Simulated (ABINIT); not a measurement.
**Optical-spectrum calculation of Be (part 2 of 2)**

Continued. System: Be (P6₃/mmc, 2 atoms in the cell). Method: Kohn-Sham DFT of a periodic cell, PBEsol, PseudoDojo NC SR PBEsol v0.4.1 standard, no spin polarisation (ABINIT 10.8.3); cutoff 1034.03 eV, 20×20×12 k-mesh, methfessel-paxton of 0.136 eV. The structure derives from an entry of the Crystallography Open Database.

Geometry of the input (Å; fractional positions):
```
2.2853  0.0000  0.0000
-1.1426  1.9791  0.0000
0.0000  0.0000  3.5842
Be 0.6667  0.3333  0.7500
Be 0.3333  0.6667  0.2500
```

## The program's output, continued
```
--- !ResultsGS
iteration_state: {dtset: 1, }
comment   : Summary of ground state results
lattice_vectors:
- [  4.3185911,   0.0000000,   0.0000000, ]
- [ -2.1592956,   3.7400096,   0.0000000, ]
- [  0.0000000,   0.0000000,   6.7731564, ]
lattice_lengths: [   4.31859,    4.31859,    6.77316, ]
lattice_angles: [ 90.000,  90.000, 120.000, ] # degrees, (23, 13, 12)
lattice_volume:   1.0939712E+02
convergence: {deltae: -1.990E-13, res2:  1.032E-13, residm:  4.036E-04, diffor: null, }
etotal    :  -2.77651224E+01
entropy   :   0.00000000E+00
fermie    :   2.37253794E-01
cartesian_stress_tensor: # hartree/bohr^3
- [  1.72455378E-04,   0.00000000E+00,   0.00000000E+00, ]
- [  0.00000000E+00,   1.72455378E-04,   0.00000000E+00, ]
- [  0.00000000E+00,   0.00000000E+00,   1.53825356E-04, ]
pressure_GPa:  -4.8911E+00
xred      :
- [  6.6667E-01,   3.3333E-01,   7.5000E-01, Be]
- [  3.3333E-01,   6.6667E-01,   2.5000E-01, Be]
cartesian_forces: # hartree/bohr
- [ -7.79376060E-30,  -4.49972978E-30,  -0.00000000E+00, ]
- [  7.79376060E-30,   4.49972978E-30,  -0.00000000E+00, ]
force_length_stats: {min:   8.99945956E-30, max:   8.99945956E-30, mean:   8.99945956E-30, }
...

 Integrated electronic density in atomic spheres:
 ------------------------------------------------
 Atom  Sphere_radius  Integrated_density
    1        2.00000          3.22430983
    2        2.00000          3.22430983
================================================================================

 ----iterations are completed or convergence reached----

 Mean square residual over all n,k,spin=   43.343E-08; max=  40.357E-05
 reduced coordinates (array xred) for    2 atoms
       0.666666666667      0.333333333333      0.750000000000
       0.333333333333      0.666666666667      0.250000000000
 rms dE/dt=  1.9432E-29; max dE/dt=  3.3658E-29; dE/dt below (all hartree)
    1       0.000000000000      0.000000000000      0.000000000000
    2      -0.000000000000      0.000000000000      0.000000000000

 cartesian coordinates (angstrom) at end:
    1      1.14265000000000     0.65970928510000     2.68815000000000
    2     -0.00000000000000     1.31941857020000     0.89605000000000

 cartesian forces (hartree/bohr) at end:
    1     -0.00000000000000    -0.00000000000000    -0.00000000000000
    2      0.00000000000000     0.00000000000000    -0.00000000000000
 frms,max,avg= 5.1958404E-30 7.7937606E-30   0.000E+00  0.000E+00  0.000E+00 h/b

 cartesian forces (eV/Angstrom) at end:
    1     -0.00000000000000    -0.00000000000000    -0.00000000000000
    2      0.00000000000000     0.00000000000000    -0.00000000000000
 frms,max,avg= 2.6718086E-28 4.0077128E-28   0.000E+00  0.000E+00  0.000E+00 e/A
 length scales=  1.889726125908  1.889726125908  1.889726125908 bohr
              =  1.000000000000  1.000000000000  1.000000000000 angstroms
 Fermi (or HOMO) energy (hartree) =   0.23725   Average Vxc (hartree)=  -0.40574
 Eigenvalues (hartree) for nkpt= 264  k points:
 kpt#   1, nband=  8, wtk=  0.00042, kpt=  0.0000  0.0000  0.0417 (reduced coord)
  -3.40156   -3.40058   -0.16846    0.07976    0.28854    0.81747    0.81747    0.92066
      occupation numbers for kpt#   1
   2.00000    2.00000    2.00000    2.00000    0.00000    0.00000    0.00000    0.00000
 prteigrs : prtvol=0 or 1, do not print more k-points.

--- !EnergyTerms
iteration_state     : {dtset: 1, }
comment             : Components of total free energy in Hartree
kinetic             :  1.73612108244942E+01
hartree             :  4.21991249230843E+00
xc                  : -4.77740404012992E+00
Ewald energy        : -1.21706701703819E+01
psp_core            :  5.64975147745782E-01
local_psp           : -1.26202510246611E+01
non_local_psp       : -2.03428844243868E+01
internal            : -2.77651111950113E+01
'-kT*entropy'       : -1.11659732642640E-05
total_energy        : -2.77651223609845E+01
total_energy_eV     : -7.55527468731674E+02
band_energy         : -1.33659239913956E+01
...

 Cartesian components of stress tensor (hartree/bohr^3)
  sigma(1 1)=  1.72455378E-04  sigma(3 2)=  0.00000000E+00
  sigma(2 2)=  1.72455378E-04  sigma(3 1)=  0.00000000E+00
  sigma(3 3)=  1.53825356E-04  sigma(2 1)=  0.00000000E+00

-Cartesian components of stress tensor (GPa)         [Pressure= -4.8911E+00 GPa]
- sigma(1 1)=  5.07381240E+00  sigma(3 2)=  0.00000000E+00
- sigma(2 2)=  5.07381240E+00  sigma(3 1)=  0.00000000E+00
- sigma(3 3)=  4.52569824E+00  sigma(2 1)=  0.00000000E+00

================================================================================
== DATASET  2 ==================================================================

--- !DatasetInfo
iteration_state: {dtset: 2, }
dimensions: {natom: 2, nkpt: 264, mband: 16, nsppol: 1, nspinor: 1, nspden: 1, mpw: 1246, }
cutoff_energies: {ecut:  38.0, pawecutdg:  -1.0, }
electrons: {nelect:   8.00000000E+00, charge:   0.00000000E+00, occopt:   6.00000000E+00, tsmear:   4.99790782E-03, }
meta: {optdriver: 0, ionmov: 0, optcell: 0, iscf: -3, paral_kgb: 0, }
...

 mkfilename : getden/=0, take file _DEN from output of DATASET   1.

 Real(R)+Recip(G) space primitive vectors, cartesian coordinates (Bohr,Bohr^-1):
 R(1)=  4.3185911  0.0000000  0.0000000  G(1)=  0.2315570  0.1336895  0.0000000
 R(2)= -2.1592956  3.7400096  0.0000000  G(2)=  0.0000000  0.2673790  0.0000000
 R(3)=  0.0000000  0.0000000  6.7731564  G(3)=  0.0000000  0.0000000  0.1476417
 Unit cell volume ucvol=  1.0939712E+02 bohr^3
 Angles (23,13,12)=  9.00000000E+01  9.00000000E+01  1.20000000E+02 degrees

 getcut: wavevector=  0.0000  0.0000  0.0000  ngfft=  24  24  40
         ecut(hartree)=     38.000   => boxcut(ratio)=   2.00268
--------------------------------------------------------------------------------

================================================================================

--- !BeginCycle
iteration_state: {dtset: 2, }
solver: {iscf: -3, nstep: 120, nline: 4, wfoptalg: 0, }
tolerances: {tolwfr: 1.00E-12, }
...

     iter   Etot(hartree)      deltaE(h)  residm     vres2
 Non-SCF case, kpt    1 (  0.00000  0.00000  0.04167), residuals and eigenvalues=
  1.72E-13  1.73E-13  1.18E-13  4.46E-13  1.75E-13  8.93E-14  4.45E-14  4.54E-13
  4.98E-13  1.49E-13  2.73E-13  4.38E-13  1.18E-11  6.05E-10  2.67E-08  1.16E-04
 -3.4016E+00 -3.4006E+00 -1.6846E-01  7.9759E-02  2.8854E-01  8.1747E-01
  8.1747E-01  9.2066E-01  9.2066E-01  9.9664E-01  1.2246E+00  1.2676E+00
  1.2676E+00  1.3167E+00  1.4300E+00  1.4327E+00
 prteigrs : prtvol=0 or 1, do not print more k-points.

--- !ResultsGS
iteration_state: {dtset: 2, }
comment   : Summary of ground state results
lattice_vectors:
- [  4.3185911,   0.0000000,   0.0000000, ]
- [ -2.1592956,   3.7400096,   0.0000000, ]
- [  0.0000000,   0.0000000,   6.7731564, ]
lattice_lengths: [   4.31859,    4.31859,    6.77316, ]
lattice_angles: [ 90.000,  90.000, 120.000, ] # degrees, (23, 13, 12)
lattice_volume:   1.0939712E+02
convergence: {deltae:  0.000E+00, res2:  0.000E+00, residm:  9.986E-13, diffor:  0.000E+00, }
etotal    :  -2.77651224E+01
entropy   :   0.00000000E+00
fermie    :   2.37253795E-01
cartesian_stress_tensor: null
pressure_GPa: null
xred      :
- [  6.6667E-01,   3.3333E-01,   7.5000E-01, Be]
- [  3.3333E-01,   6.6667E-01,   2.5000E-01, Be]
cartesian_forces: null
force_length_stats: {min: null, max: null, mean: null, }
...

 Integrated electronic density in atomic spheres:
 ------------------------------------------------
 Atom  Sphere_radius  Integrated_density
    1        2.00000          3.22430982
    2        2.00000          3.22430982
================================================================================

 ----iterations are completed or convergence reached----

 Mean square residual over all n,k,spin=   30.210E-14; max=  99.860E-14
 reduced coordinates (array xred) for    2 atoms
       0.666666666667      0.333333333333      0.750000000000
       0.333333333333      0.666666666667      0.250000000000

 cartesian coordinates (angstrom) at end:
    1      1.14265000000000     0.65970928510000     2.68815000000000
    2     -0.00000000000000     1.31941857020000     0.89605000000000
 length scales=  1.889726125908  1.889726125908  1.889726125908 bohr
              =  1.000000000000  1.000000000000  1.000000000000 angstroms
 Eigenvalues (hartree) for nkpt= 264  k points:
 kpt#   1, nband= 16, wtk=  0.00042, kpt=  0.0000  0.0000  0.0417 (reduced coord)
  -3.40156   -3.40058   -0.16846    0.07976    0.28854    0.81747    0.81747    0.92066
   0.92066    0.99664    1.22458    1.26763    1.26763    1.31675    1.43003    1.43271
      occupation numbers for kpt#   1
   2.00000    2.00000    2.00000    2.00000    0.00000    0.00000    0.00000    0.00000
   0.00000    0.00000    0.00000    0.00000    0.00000    0.00000    0.00000    0.00000
 prteigrs : prtvol=0 or 1, do not print more k-points.

--- !EnergyTerms
iteration_state     : {dtset: 2, }
comment             : Components of total free energy in Hartree
kinetic             :  1.73612106704490E+01
hartree             :  4.21991249230843E+00
xc                  : -4.77740404012992E+00
Ewald energy        : -1.21706701703819E+01
psp_core            :  5.64975147745782E-01
local_psp           : -1.26202510246611E+01
non_local_psp       : -2.03428843184574E+01
internal            : -2.77651112431271E+01
'-kT*entropy'       : -1.11659743742485E-05
total_energy        : -2.77651224091015E+01
...

--- !EnergyTermsDC
iteration_state     : {dtset: 2, }
comment             : '"Double-counting" decomposition of free energy'
band_energy         : -1.33659240024029E+01
Ewald energy        : -1.21706701703819E+01
psp_core            :  5.64975147745782E-01
xc_dc               : -2.79349216997164E+00
internal            : -2.77651111950107E+01
'-kT*entropy'       : -1.11659743742485E-05
total_energy_dc     : -2.77651223609851E+01
...

================================================================================
== DATASET  3 ==================================================================

--- !DatasetInfo
iteration_state: {dtset: 3, }
dimensions: {natom: 2, nkpt: 264, mband: 12, nsppol: 1, nspinor: 1, nspden: 1, mpw: 1246, }
cutoff_energies: {ecut:  38.0, pawecutdg:  -1.0, }
electrons: {nelect:   8.00000000E+00, charge:   0.00000000E+00, occopt:   6.00000000E+00, tsmear:   4.99790782E-03, }
meta: {optdriver: 8, wfk_task: 7, }
...

 mkfilename : getwfk/=0, take file _WFK from output of DATASET   2.

--------------------------------------------------------------------------------

 Computation of velocity matrix elements (DDK)

 Parameters extracted from the Abinit header:
    ecut:     38.0
    nkpt:    4800
    mband:   16
    nsppol:  1
    nspinor: 1
    useylm:  0
    inclvkb: 2
    bmin: 1, bmax: 16
    Computing diagonal and off-diagonal matrix elements
    Between band index bmin: 1, bmax: 16

== END DATASET(S) ==============================================================
================================================================================

 -outvars: echo values of variables after computation  --------
            acell      1.8897261259E+00  1.8897261259E+00  1.8897261259E+00 Bohr
           etotal1    -2.7765122361E+01
           etotal2    -2.7765122361E+01
           etotal3     0.0000000000E+00
            fcart1    -7.7937606013E-30 -4.4997297811E-30 -0.0000000000E+00
                       7.7937606013E-30  4.4997297811E-30 -0.0000000000E+00
            fcart3     0.0000000000E+00  0.0000000000E+00  0.0000000000E+00
                       0.0000000000E+00  0.0000000000E+00  0.0000000000E+00
            rprim      2.2853000000E+00  0.0000000000E+00  0.0000000000E+00
                      -1.1426500000E+00  1.9791278553E+00  0.0000000000E+00
                       0.0000000000E+00  0.0000000000E+00  3.5842000000E+00
           strten1     1.7245537827E-04  1.7245537810E-04  1.5382535645E-04
                       0.0000000000E+00  0.0000000000E+00  0.0000000000E+00
           strten3     0.0000000000E+00  0.0000000000E+00  0.0000000000E+00
                       0.0000000000E+00  0.0000000000E+00  0.0000000000E+00
           xangst      1.1426500000E+00  6.5970928510E-01  2.6881500000E+00
                      -3.1195630861E-18  1.3194185702E+00  8.9605000000E-01
             xred      6.6666666667E-01  3.3333333333E-01  7.5000000000E-01
                       3.3333333333E-01  6.6666666667E-01  2.5000000000E-01
 Calculation completed.
```

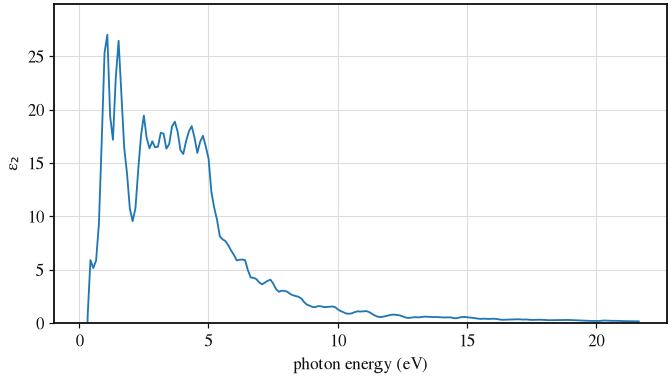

Fig. 1: Imaginary part of the dielectric function (first component that the program prints). The highest peak, 27.0, lies at 1.09 eV.

## Key numbers

| quantity | value |
| --- | --- |
| outcome | converged |
| space group (tolerance 0.01 Å) | P6₃/mmc (194) |
| electrons treated | 8 |
| free energy | −755.5275 eV |
| Fermi energy | 6.456 eV |
| pressure | −4.89 GPa |
| largest force (length of the vector) | under 0.001 eV/Å |
| hardware | 1 thread of AMD EPYC (Zen 5), 16 GiB of memory available, shared host |

## Remarks

Points of doubt noted for this run: cutoff too low for stress; no intraband term.
